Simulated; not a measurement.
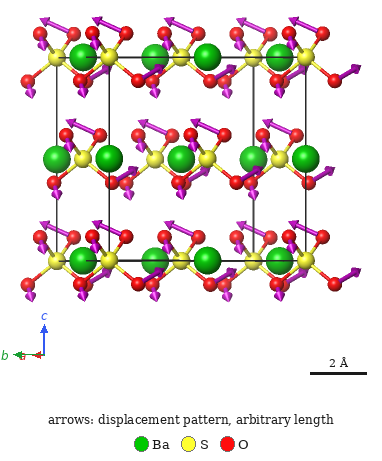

Phonons of a crystal of BaSO4, space group F-43m (No. 216), at the zone centre. The optical levels lie at 149i (×3), 51 (×3), 419 (×2), 585 (×3), 955, 1075 (×3) cm⁻¹. One mode is drawn. The purple arrows are the displacements of the atoms (eigenvector over the root of the mass), of arbitrary overall length and sign. Style: ball-and-stick. Shown: the conventional cell (4 times the calculation's cell), from a free direction. Lengths and directions refer to the drawn axes. Only the shorter bonds are drawn.

The calculation used an electronic-structure code, DFT PBE, scalar-relativistic, plane waves, PAW. Settings: plane-wave cutoff 420 eV; k-point mesh 6 × 6 × 6; occupations gaussian; smearing width 0.05 eV; no spin polarisation.

Frequencies are those without the non-analytic (LO–TO) term.

Question: To which level does it belong?

Answer: The level at 149i cm⁻¹. This is the T₁ mode (triply degenerate; one member of the set is drawn), the lowest optical level, silent by symmetry (neither infrared- nor Raman-active). The Ba and S atoms stay at rest; atoms of one kind move against one another, with no net shift of their sublattice. The frequency is imaginary, so the structure is unstable against this distortion. Freezing in the drawn pattern lowers the space group from F-43m to Cm (No. 8).

Run time: the PBE phonon run behind this took 33 s (wall time) on 2 threads of Arm Neoverse V1, with a peak memory of 0.45 GiB. Launch command: `dft run input.yaml --threads 2 --pin off --max-ram 5120MiB --backend cpu --events-out ev --progress --plain --runs-dir out`. The host was shared, so the time is rough. The program was a development build.
